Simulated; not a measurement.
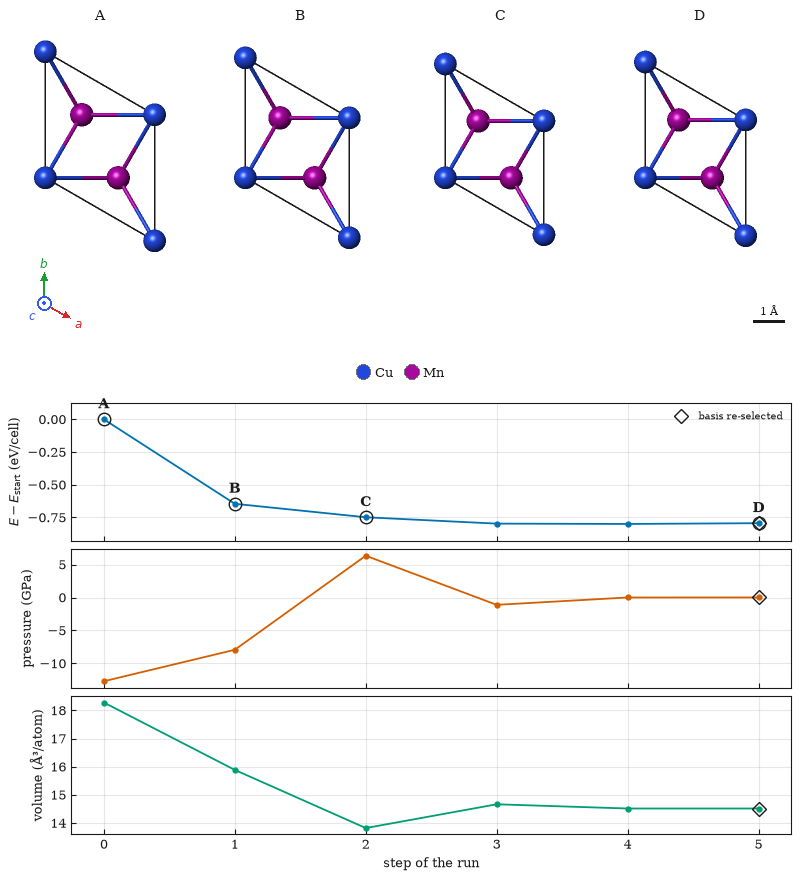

Frames of a relaxation of crystalline MnCu (a generated structure, set up in P6_3/mmc) (coarse preliminary run), marked on the history of the run. Style: ball-and-stick. Shown: the cell of the calculation, along the c axis.

Case: Sn → Mn on all its sites, cell and atoms relaxed.

Computed with DFT PBEsol, scalar-relativistic, plane waves, PAW. Set-up: plane-wave cutoff 420 eV; k-point mesh 6 × 6 × 4; occupations gaussian; smearing width 0.1 eV; collinear spin; cell and atoms relaxed; force threshold 0.05 eV/Å; at most 60 steps.

Question: What happens along the run?

Answer: The atoms keep their places relative to the cell (all moves are under 0.005 Å). The drawn cell changes as follows: a = b 4.120 → 3.783 Å (−8.2 %), c 4.975 → 4.684 Å (−5.8 %); the volume changes by −20.6 %. Near-neighbour distances that change, for instance: Cu–Mn 2.684 → 2.478 Å, Cu–Cu 2.487 → 2.342 Å. The space group stays P6_3/mmc (No. 194). After 4 accepted moves (5 points after the start) the energy has fallen by 0.794 eV per cell of the calculation. All forces vanish by symmetry, so only the cell relaxes. The pressure goes from −12.70 to 0.01 GPa. The SCF was repeated once at an unchanged geometry on a basis and grid sized afresh for the cell, which shifted the energy by 5.8 meV per cell of the calculation at most. Energy changes below include the shifts from bases selected anew. From step 0 to 1: volume −13.1 %, energy −0.645 eV per cell of the calculation. From step 1 to 2: volume −13.0 %, energy −0.103 eV per cell of the calculation. From step 2 to 5: volume +5.0 %, energy −45.4 meV per cell of the calculation.

```
step  E − E(0), meV/atom  pressure, GPa  volume, Å³/atom                      note
   0                0.00         -12.70           18.281                          
   1             -161.35          -7.93           15.886                          
   2             -187.04           6.34           13.819                          
   3             -199.22          -1.11           14.664                          
   4             -199.82           0.01           14.514                          
   5             -198.38           0.01           14.514  same geometry, new basis
```

Timing: the PBEsol cell relaxation behind this (4 atoms in its input) took 59 s (wall time) on one thread of Arm Neoverse V2, with a peak memory of 0.44 GiB. Command: `dft run input.yaml --threads 1 --pin off --max-ram 2560MiB --backend cpu --events-out ev --progress --plain --runs-dir out`. The host was shared, so the time is rough. The program was a development build.
